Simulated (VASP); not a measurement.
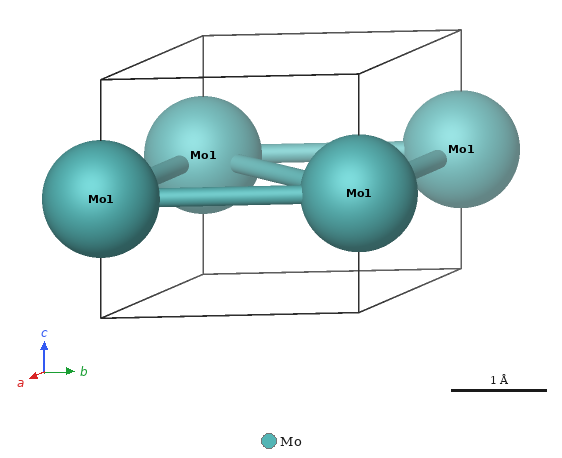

*The input geometry (ball-and-stick view of the cell of the calculation, seen slightly off an axis; atoms are numbered from 1 in the order of the input). An atom can appear more than once, as a periodic image.*

# Geometry relaxation of Mo (part 1 of 3)

Mo (P6/mmm, 1 atom in the cell), computed with Kohn-Sham DFT of a periodic cell, PBE with D3(BJ), VASP PAW PBE potentials, recommended, no spin polarisation (VASP 6.6.1).

The structure derives from a Materials Project entry.

## INCAR
```
PREC = Accurate ; ENCUT = 600
EDIFF = 1E-7 ; ISMEAR = 0
SIGMA = 0.1 ; LREAL = F
LASPH = T ; NELM = 100
ALGO = Normal ; ISIF = 3
LWAVE = F ; LCHARG = F
GGA = PE ; IVDW = 12
IBRION = 2 ; NSW = 100
EDIFFG = -0.005
```

## KPOINTS
```
regular mesh
0
Gamma
  18 18 16
```

## POSCAR
```
Mo
1.0
    2.7355103972      0.0000000000      0.0000000000
   -1.3677551986      2.3690214963      0.0000000000
    0.0000000000      0.0000000000      2.5551807000
Mo
1
Direct
    0.0000000000      0.0000000000      0.5000000000
```

Hardware: 1 thread of Intel Xeon @ 2.50GHz (Skylake/Cascade Lake), 96 GiB of memory available, shared host.

Launch command:
```bash
cat potpaw_PBE.64/Mo_sv/POTCAR > POTCAR
mpirun -np 1 vasp_std > vasp.out
```

## OSZICAR
```
N       E                     dE             d eps       ncg     rms          rms(c)
DAV:   1     0.120518450846E+03    0.12052E+03   -0.10173E+04  7353   0.147E+03
DAV:   2    -0.869015136830E+01   -0.12921E+03   -0.12560E+03  8094   0.384E+02
DAV:   3    -0.105104642875E+02   -0.18203E+01   -0.17946E+01  8156   0.465E+01
DAV:   4    -0.105170308076E+02   -0.65665E-02   -0.65601E-02  7931   0.309E+00
DAV:   5    -0.105170755815E+02   -0.44774E-04   -0.44773E-04  8165   0.237E-01    0.131E+01
DAV:   6    -0.101038875415E+02    0.41319E+00   -0.76257E-01  7590   0.103E+01    0.406E+00
DAV:   7    -0.100520407293E+02    0.51847E-01   -0.15061E-01  8040   0.429E+00    0.725E-01
DAV:   8    -0.100497957857E+02    0.22449E-02   -0.32621E-03  7560   0.844E-01    0.906E-02
DAV:   9    -0.100498466543E+02   -0.50869E-04   -0.62636E-05  8250   0.112E-01    0.514E-02
DAV:  10    -0.100498524063E+02   -0.57520E-05   -0.97314E-06  7620   0.410E-02    0.208E-03
DAV:  11    -0.100498524457E+02   -0.39453E-07   -0.26275E-07  7909   0.611E-03
   1 F= -.10722714E+02 E0= -.10720190E+02  d E =-.107227E+02
       N       E                     dE             d eps       ncg     rms          rms(c)
DAV:   1    -0.105655302708E+02   -0.51568E+00   -0.14443E+01  7431   0.500E+01    0.794E+00
DAV:   2    -0.100638980870E+02    0.50163E+00   -0.85181E-01  7404   0.118E+01    0.153E+00
DAV:   3    -0.100100584981E+02    0.53840E-01   -0.16896E-01  7884   0.495E+00    0.128E+00
DAV:   4    -0.100121951077E+02   -0.21366E-02   -0.34329E-03  7767   0.665E-01    0.145E-01
DAV:   5    -0.100122362687E+02   -0.41161E-04   -0.22806E-04  7986   0.190E-01    0.589E-02
DAV:   6    -0.100122544665E+02   -0.18198E-04   -0.40012E-05  7737   0.765E-02    0.506E-03
DAV:   7    -0.100122536980E+02    0.76853E-06   -0.71722E-07  7755   0.122E-02    0.492E-03
DAV:   8    -0.100122533253E+02    0.37273E-06   -0.43843E-08  4182   0.227E-03    0.371E-04
DAV:   9    -0.100122533254E+02   -0.91859E-10   -0.25132E-09  3729   0.658E-04
   2 F= -.10717881E+02 E0= -.10715239E+02  d E =0.483309E-02
       N       E                     dE             d eps       ncg     rms          rms(c)
DAV:   1    -0.102263539749E+02   -0.21410E+00   -0.48079E+00  7422   0.292E+01    0.391E+00
DAV:   2    -0.100589746503E+02    0.16738E+00   -0.29674E-01  7404   0.691E+00    0.919E-01
DAV:   3    -0.100417197233E+02    0.17255E-01   -0.55100E-02  7857   0.279E+00    0.526E-01
DAV:   4    -0.100422872724E+02   -0.56755E-03   -0.10319E-03  7710   0.370E-01    0.947E-02
DAV:   5    -0.100423325942E+02   -0.45322E-04   -0.12951E-04  8004   0.138E-01    0.358E-02
DAV:   6    -0.100423341525E+02   -0.15583E-05   -0.59819E-06  7671   0.268E-02    0.285E-03
DAV:   7    -0.100423344787E+02   -0.32625E-06   -0.18998E-07  6591   0.569E-03    0.255E-03
DAV:   8    -0.100423346598E+02   -0.18113E-06   -0.43819E-08  3843   0.247E-03    0.252E-04
DAV:   9    -0.100423346594E+02    0.41678E-09   -0.18048E-09  3696   0.583E-04
   3 F= -.10729149E+02 E0= -.10726540E+02  d E =-.643466E-02
       N       E                     dE             d eps       ncg     rms          rms(c)
DAV:   1    -0.101133967729E+02   -0.71062E-01   -0.16085E+00  7332   0.159E+01    0.168E+00
DAV:   2    -0.100550285811E+02    0.58368E-01   -0.82080E-02  7512   0.324E+00    0.455E-01
DAV:   3    -0.100491859030E+02    0.58427E-02   -0.15607E-02  7716   0.135E+00    0.237E-01
DAV:   4    -0.100492589467E+02   -0.73044E-04   -0.41016E-04  7740   0.233E-01    0.430E-02
DAV:   5    -0.100492486129E+02    0.10334E-04   -0.32716E-05  7833   0.703E-02    0.138E-02
DAV:   6    -0.100492494410E+02   -0.82810E-06   -0.20632E-06  7803   0.177E-02    0.218E-03
DAV:   7    -0.100492495072E+02   -0.66237E-07   -0.63660E-08  4101   0.350E-03
   4 F= -.10729552E+02 E0= -.10726720E+02  d E =-.402936E-03
       N       E                     dE             d eps       ncg     rms          rms(c)
DAV:   1    -0.100595991794E+02   -0.10350E-01   -0.32228E-01  7326   0.709E+00    0.750E-01
DAV:   2    -0.100483788608E+02    0.11220E-01   -0.14711E-02  7521   0.140E+00    0.217E-01
DAV:   3    -0.100469568971E+02    0.14220E-02   -0.38477E-03  7683   0.662E-01    0.120E-01
DAV:   4    -0.100469826941E+02   -0.25797E-04   -0.10052E-04  7701   0.122E-01    0.163E-02
DAV:   5    -0.100469779236E+02    0.47705E-05   -0.23513E-05  7824   0.566E-02    0.116E-02
DAV:   6    -0.100469783141E+02   -0.39051E-06   -0.90710E-07  7770   0.110E-02    0.516E-04
DAV:   7    -0.100469782503E+02    0.63801E-07   -0.94937E-09  3840   0.124E-03
   5 F= -.10730186E+02 E0= -.10727460E+02  d E =-.103713E-02
       N       E                     dE             d eps       ncg     rms          rms(c)
DAV:   1    -0.100470575885E+02   -0.79274E-04   -0.19318E-04  7335   0.174E-01    0.184E-02
DAV:   2    -0.100470509270E+02    0.66615E-05   -0.90779E-06  7521   0.348E-02    0.517E-03
DAV:   3    -0.100470501135E+02    0.81352E-06   -0.21196E-06  7680   0.156E-02    0.280E-03
DAV:   4    -0.100470499390E+02    0.17444E-06   -0.53181E-08  4338   0.281E-03    0.424E-04
DAV:   5    -0.100470499570E+02   -0.17970E-07   -0.91545E-09  3669   0.124E-03
   6 F= -.10730186E+02 E0= -.10727457E+02  d E =-.103743E-02
       N       E                     dE             d eps       ncg     rms          rms(c)
DAV:   1    -0.100471302147E+02   -0.80276E-04   -0.20028E-04  7332   0.177E-01    0.188E-02
DAV:   2    -0.100471232809E+02    0.69338E-05   -0.94312E-06  7524   0.354E-02    0.528E-03
DAV:   3    -0.100471224355E+02    0.84540E-06   -0.22018E-06  7713   0.159E-02    0.285E-03
DAV:   4    -0.100471222596E+02    0.17586E-06   -0.55307E-08  4374   0.286E-03    0.430E-04
DAV:   5    -0.100471222760E+02   -0.16327E-07   -0.94988E-09  3678   0.126E-03
   7 F= -.10730186E+02 E0= -.10727454E+02  d E =-.103694E-02
       N       E                     dE             d eps       ncg     rms          rms(c)
DAV:   1    -0.100466701082E+02    0.45215E-03   -0.29788E-03  7536   0.774E-01    0.120E-01
DAV:   2    -0.100465525489E+02    0.11756E-03   -0.24999E-04  7488   0.198E-01    0.198E-02
DAV:   3    -0.100465455078E+02    0.70411E-05   -0.32333E-05  7599   0.699E-02    0.172E-02
DAV:   4    -0.100465480018E+02   -0.24940E-05   -0.75156E-07  7722   0.948E-03    0.694E-04
DAV:   5    -0.100465480769E+02   -0.75105E-07   -0.46584E-08  4104   0.270E-03
   8 F= -.10730185E+02 E0= -.10727458E+02  d E =0.107676E-05
       N       E                     dE             d eps       ncg     rms          rms(c)
DAV:   1    -0.100469015829E+02   -0.35358E-03   -0.89347E-04  7539   0.424E-01    0.652E-02
DAV:   2    -0.100468676281E+02    0.33955E-04   -0.75119E-05  7491   0.108E-01    0.108E-02
DAV:   3    -0.100468652256E+02    0.24025E-05   -0.96992E-06  7590   0.383E-02    0.936E-03
DAV:   4    -0.100468646156E+02    0.61004E-06   -0.22453E-07  7179   0.520E-03    0.375E-04
DAV:   5    -0.100468645794E+02    0.36136E-07   -0.15823E-08  3765   0.161E-03
   9 F= -.10730187E+02 E0= -.10727458E+02  d E =-.134058E-05
```

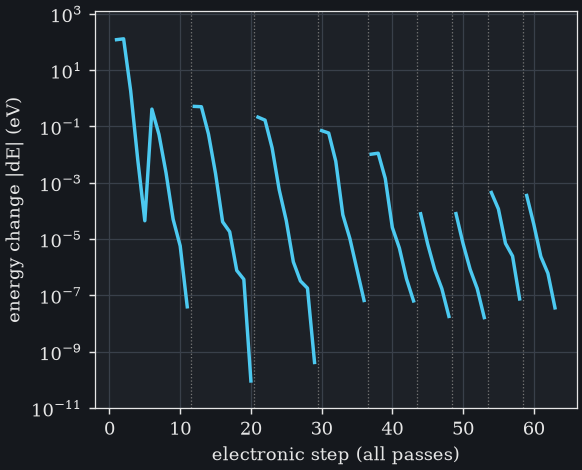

*Convergence of the self-consistent field: energy change |dE| against the electronic step. Each stretch between dotted lines is the SCF of one geometry step of a relaxation.*

The 9 ionic steps take 5 to 11 electronic steps each. The density is held fixed in the first few steps, and dE rises again when its update begins.

## Parts of OUTCAR
```
PREC = Accurate
   ENCUT = 600
   EDIFF = 1E-7
   ISMEAR = 0
   LREAL = F
   LASPH = T
   NELM = 100
   ISIF = 3
   GGA = PE
   IVDW = 12
   IBRION = 2
   NSW = 100
   EDIFFG = -0.005
 IVDW          = 12
 VDW_S6        =  1.00000000  s6, scaling of the dipole-dipole dispersion
 VDW_S8        =  0.78750002  s8, scaling of the dipole-quadrupole dispersion
 VDW_A1        =  0.42890000  a1, scaling of the critical radii
 VDW_A2        =  4.44070005  a2, offset of the critical radii
 VDW_RADIUS    = 50.20216178  two-body interaction cutoff (in Angstroms)
 VDW_CNRADIUS  = 21.16708996  CN, coordination number cutoff (in Angstroms)

 ion  position               nearest neighbor table
   1  0.000  0.000  0.500-

  LATTYP: Found a hexagonal cell.
 ALAT       =     2.7355103972
 C/A-ratio  =     0.9340782264

  Lattice vectors:

 A1 = (   2.7355103972,   0.0000000000,   0.0000000000)
 A2 = (  -1.3677551986,   2.3690214963,   0.0000000000)
 A3 = (   0.0000000000,   0.0000000000,   2.5551807000)

Analysis of symmetry for initial positions (statically):
=====================================================================
 Subroutine PRICEL returns:
 Original cell was already a primitive cell.

 Routine SETGRP: Setting up the symmetry group for a
 hexagonal supercell.

 Subroutine GETGRP returns: Found 24 space group operations
 (whereof 24 operations were pure point group operations)
 out of a pool of 24 trial point group operations.

The static configuration has the point symmetry D_6h.

Analysis of symmetry for dynamics (positions and initial velocities):
=====================================================================
 Subroutine PRICEL returns:
 Original cell was already a primitive cell.

 Routine SETGRP: Setting up the symmetry group for a
 hexagonal supercell.

 Subroutine GETGRP returns: Found 24 space group operations
 (whereof 24 operations were pure point group operations)
 out of a pool of 24 trial point group operations.

The dynamic configuration has the point symmetry D_6h.

 Subroutine INISYM returns: Found 24 space group operations
 (whereof 24 operations are pure point group operations),
 and found     1 'primitive' translations

----------------------------------------------------------------------------------------

                                     Primitive cell

  volume of cell :      16.5588

  direct lattice vectors                    reciprocal lattice vectors
     2.735510397  0.000000000  0.000000000     0.365562493  0.211057604  0.000000000
    -1.367755199  2.369021496  0.000000000     0.000000000  0.422115207  0.000000000
     0.000000000  0.000000000  2.555180700     0.000000000  0.000000000  0.391361754

  length of vectors
     2.735510397  2.735510397  2.555180700     0.422115207  0.422115207  0.391361754

  position of ions in fractional coordinates (direct lattice)
     0.000000000  0.000000000  0.500000000

  ion indices of the primitive-cell ions
   primitive index   ion index
                 1           1

----------------------------------------------------------------------------------------

 KPOINTS: regular mesh

Automatic generation of k-mesh.
 Grid dimensions read from file:
 generate k-points for:   18   18   16

 Generating k-lattice:

  Cartesian coordinates                     Fractional coordinates (reciprocal lattice)
     0.020309027  0.011725422  0.000000000     0.055555556  0.000000000  0.000000000
     0.000000000  0.023450845  0.000000000     0.000000000  0.055555556  0.000000000
     0.000000000  0.000000000  0.024460110     0.000000000  0.000000000  0.062500000

  Length of vectors
     0.023450845  0.023450845  0.024460110

  Shift w.r.t. Gamma in fractional coordinates (k-lattice)
     0.000000000  0.000000000  0.000000000

 Subroutine IBZKPT returns following result:
 ===========================================

 Found    333 irreducible k-points:

 Following reciprocal coordinates:
            Coordinates               Weight
  0.000000  0.000000  0.000000      1.000000
  0.055556  0.000000  0.000000      6.000000
  0.111111  0.000000  0.000000      6.000000
  0.166667 -0.000000  0.000000      6.000000
  0.222222 -0.000000  0.000000      6.000000
  0.277778  0.000000  0.000000      6.000000
  0.333333 -0.000000  0.000000      6.000000
  0.388889  0.000000  0.000000      6.000000
  0.444444 -0.000000  0.000000      6.000000
  0.500000  0.000000  0.000000      3.000000
  0.055556  0.055556  0.000000      6.000000
  0.111111  0.055556  0.000000     12.000000
  0.166667  0.055556  0.000000     12.000000
  0.222222  0.055556  0.000000     12.000000
  0.277778  0.055556  0.000000     12.000000
  0.333333  0.055556  0.000000     12.000000
  0.388889  0.055556  0.000000     12.000000
  0.444444  0.055556  0.000000     12.000000
  0.111111  0.111111  0.000000      6.000000
  0.166667  0.111111  0.000000     12.000000
  0.222222  0.111111  0.000000     12.000000
  0.277778  0.111111  0.000000     12.000000
  0.333333  0.111111  0.000000     12.000000
  0.388889  0.111111  0.000000     12.000000
 [... further k-points ...]
   k-points           NKPTS =    333   k-points in BZ     NKDIM =    333   number of bands    NBANDS=     11
   number of dos      NEDOS =    301   number of ions     NIONS =      1
   total plane-waves  NPLWV =  11520
   dimension x,y,z NGX =    24 NGY =   24 NGZ =   20
   dimension x,y,z NGXF=    48 NGYF=   48 NGZF=   40
   ions per type =               1
   NGX,Y,Z   is equivalent  to a cutoff of  14.59, 14.59, 13.01 a.u.
   NGXF,Y,Z  is equivalent  to a cutoff of  29.17, 29.17, 26.02 a.u.
 SYSTEM =  unknown system
   PREC   = accura    normal or accurate (medium, high low for compatibility)
   ISTART =      0    job   : 0-new  1-cont  2-samecut
   ICHARG =      2    charge: 1-file 2-atom 10-const
   ISPIN  =      1    spin polarized calculation?
   LNONCOLLINEAR =      F non collinear calculations
   LSORBIT =      F    spin-orbit coupling
   LASPH  =      T    aspherical Exc in radial PAW
   ENCUT  =  600.0 eV  44.10 Ry    6.64 a.u.   5.46  5.46  5.10*2*pi/ulx,y,z
   NELM   =    100;   NELMIN=  2; NELMDL= -5     # of ELM steps
   EDIFF  = 0.1E-06   stopping-criterion for ELM
   LREAL  =      F    real-space projection
   EDIFFG = -.5E-02   stopping-criterion for IOM
   NSW    =    100    number of steps for IOM
   IBRION =      2    ionic relax: 0-MD 1-quasi-New 2-CG
   NFREE  =      1    steps in history (QN), initial steepest desc. (CG)
   ISIF   =      3    stress and relaxation
   ISYM   =      2    0-nonsym 1-usesym 2-fastsym
   POTIM  = 0.5000    time-step for ionic-motion
   TEBEG  =    0.0;   TEEND  =   0.0 temperature during run
   PSTRESS=    0.0 pullay stress
   NELECT =      14.0000    total number of electrons
   NUPDOWN=      -1.0000    fix difference up-down
   EMIN   =  10.00;   EMAX   =-10.00  energy-range for DOS
   EFERMI =   0.00;   METHOD = LEGACY
   ISMEAR =     0;   SIGMA  =   0.10  broadening in eV -4-tet -1-fermi 0-gaus
   EFERMI_NEDOS =   21; number of points for ismear=-14 and -15
   IALGO  =     38    algorithm
   IMIX   =      4    mixing-type and parameters
     AMIX     =   0.40;   BMIX     =  1.00
     AMIX_MAG =   1.60;   BMIX_MAG =  1.00
  volume/ion in A,a.u.               =      16.56       111.74
  Fermi-wavevector in a.u.,A,eV,Ry     =   1.548013  2.925320 32.604229  2.396343
  Thomas-Fermi vector in A             =   2.653024
   LORBIT       =      0    0 simple, 1 ext, 2 COOP (PROOUT), +10 PAW based schemes
   GGA     = PE    functional components
   LHFCALC =     F    Hartree Fock is set to
   AEXX    =    0.0000 exact exchange contribution
   IVDW    =    12    specifies the selected vdW correction
   LEPSILON=     F    determine dielectric tensor
   LRPA    =     F    only Hartree local field effects (RPA)
 conjugate gradient relaxation of ions
 non-spin polarized calculation
 Gauss-broadening in eV      SIGMA  =   0.10
  energy-cutoff  :      600.00
  volume of cell :       16.56
 maximum number of plane-waves:       575
 NGX is ok and might be reduce to    24
   NGX = 11   NGY = 11   NGZ = 11

--------------------------------------- Ionic step        1  -------------------------------------------

 number of electron      13.9999998 magnetization

 Free energy of the ion-electron system (eV)
  ---------------------------------------------------
  ext. energy  EPLUGINS =         0.00000000
  ---------------------------------------------------
  free energy    TOTEN  =       -10.04985245 eV

  energy without entropy =      -10.04480460  energy(sigma->0) =      -10.04732852

------------------------ aborting loop because EDIFF is reached ----------------------------------------

 Edisp (eV)   -0.67286

 E8    (eV) :    -0.3168

  FORCE on cell =-STRESS in cart. coord.  units (eV):
  Direction    XX          YY          ZZ          XY          YZ          ZX
  --------------------------------------------------------------------------------------
  -------------------------------------------------------------------------------------
  Total      -0.10088    -0.10088    -0.75461     0.00000    -0.00000     0.00000
  in kB      -9.76042    -9.76042   -73.01404     0.00000    -0.00000     0.00000
  external pressure =      -30.84 kB  Pullay stress =        0.00 kB

 VOLUME and BASIS-vectors are now :
 -----------------------------------------------------------------------------
  energy-cutoff  :      600.00
  volume of cell :       16.56
      direct lattice vectors                 reciprocal lattice vectors
     2.735510397  0.000000000  0.000000000     0.365562493  0.211057604  0.000000000
    -1.367755199  2.369021496  0.000000000     0.000000000  0.422115207  0.000000000
     0.000000000  0.000000000  2.555180700     0.000000000  0.000000000  0.391361754

 POSITION                                       TOTAL-FORCE (eV/Angst)
 -----------------------------------------------------------------------------------
      0.00000      0.00000      1.27759        -0.000000      0.000000      0.000000
 -----------------------------------------------------------------------------------
    total drift:                                0.000000     -0.000000     -0.000000

  FREE ENERGIE OF THE ION-ELECTRON SYSTEM (eV)
  ---------------------------------------------------
  free  energy   TOTEN  =       -10.7227142934 eV

  energy  without entropy=      -10.7176664488  energy(sigma->0) =      -10.72019037

--------------------------------------- Ionic step        2  -------------------------------------------

 number of electron      14.0000000 magnetization

------------------------ aborting loop because EDIFF is reached ----------------------------------------

 Edisp (eV)   -0.70563

 E8    (eV) :    -0.3322
```

Timing: the PBE+D3(BJ) cell relaxation behind this took 3.2 min of wall time on one MPI rank of Intel Xeon Platinum 8259CL (Skylake/Cascade Lake). The machine was shared with other jobs.
